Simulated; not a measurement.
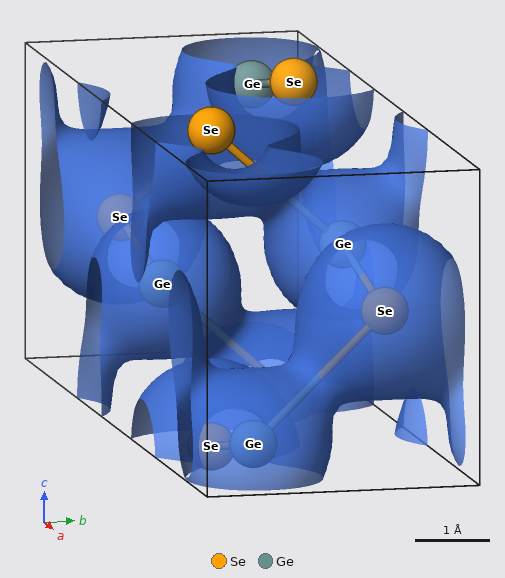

GeSe. Isosurface of the valence charge density (pseudo) at 0.3 e/Å³ (blue), seen slightly off an axis. Sticks mark near contacts.

Space group Pnma; computed pressure about 5 GPa in this cell.

The calculation used an electronic-structure code, Kohn-Sham DFT of a periodic cell, RPBE, built-in PAW.

The density is the valence pseudo-density of a PAW calculation; it isn't the true density close to the nuclei.

How is the density connected at this value?

At this value the density is joined into sheets; it holds about 85 % of the electrons treated as valence (semicore included). It bridges the shortest Ge–Se (2.54 Å) and Ge–Se (2.58 Å) contacts, where the density stays above the isovalue. On the grid the lowest density along these lines, outside the cores, is 0.42 e/Å³ (Ge–Se, 2.54 Å) and 0.41 e/Å³ (Ge–Se, 2.58 Å).

Timing: the RPBE band structure behind this (8 atoms in its input) needed 24 s on 4 threads of Intel Xeon at 2.7 GHz, with a peak memory of 1.3 GiB. The host was shared with other jobs. The program was a development build.
